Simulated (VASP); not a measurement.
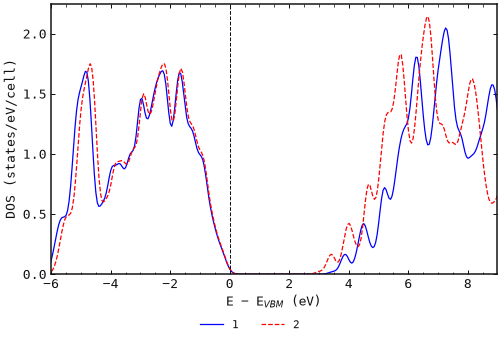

Total densities of states of BeS, space group Imm2 (No. 44), 2 atoms in the cell, shear (xy) strain +3.5%, by two methods on the same cell. The curves are built from the levels of the k mesh with Gaussians 0.3 eV wide, which also blur the band edges. Each is counted from its own valence-band top.

Q: Which curve is which? The methods: PBE (VASP), r2SCAN (VASP).

A: 1 is r2SCAN (VASP); 2 is PBE (VASP). r2SCAN (VASP) gives a gap of 3.42 eV and PBE (VASP) gives a gap of 2.97 eV.

Settings. r2SCAN (VASP): DFT, r2SCAN, plane waves, PAW, 10×10×10 k mesh, 520 eV cutoff, Gaussian smearing of 0.01 eV (VASP). PBE (VASP): DFT, PBE, plane waves, PAW, 10×10×10 k mesh, 520 eV cutoff, Fermi-Dirac smearing of 0.02 eV (VASP).

Timing: of two timed runs behind this (inputs of 2 atoms), the shorter needed 63 s of wall time and the longer 3.7 min, on one MPI rank of Intel Xeon Platinum 8488C. The hosts were shared, so the times are rough.
